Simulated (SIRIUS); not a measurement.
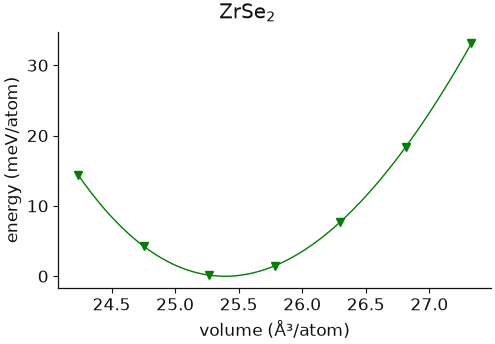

The picture above shows the energy against volume for ZrSe₂, space group P-3m1 (No. 164).

Cell as given: a = 3.798 Å, b = 3.798 Å, c = 6.192 Å, α = 90.00°, β = 90.00°, γ = 120.00°; 3 atoms.

Computed with SIRIUS 7.12.0: all-electron LAPW DFT, no spin polarisation; energies at scaled volumes of the given cell, shape and fractions fixed, counted from the fit's minimum, third-order Birch-Murnaghan fit. Level: PBEsol.

- k mesh: 8×8×5
- occupations: Fermi–Dirac
- smearing width: 0.05 eV
- potentials: all electron FP LAPW
- program settings: basis apw+lo standard, gk cutoff 3.54 1/bohr, pw cutoff 20 1/bohr

What equilibrium volume and bulk modulus follow from the curve?

Answer. A third-order Birch–Murnaghan fit gives V0 = 25.39 Å³/atom, B0 = 81.2 GPa and B′ = 4.0.

Keep in mind: shape and atomic fractions are frozen while scaling, which makes layered, chain and framework solids too stiff.

The computed values:

| volume (Å³/atom) | energy (meV/atom) |
| --- | --- |
| 24.24 | 14.43 |
| 24.75 | 4.24 |
| 25.27 | 0.18 |
| 25.78 | 1.50 |
| 26.30 | 7.72 |
| 26.82 | 18.39 |
| 27.33 | 33.12 |

Run time: a run of the PBEsol equation of state behind this (3 atoms in its input) took 33 min of wall time on one thread of Intel Xeon at 2.5 GHz (Skylake/Cascade Lake). The host was shared, so the time is rough.
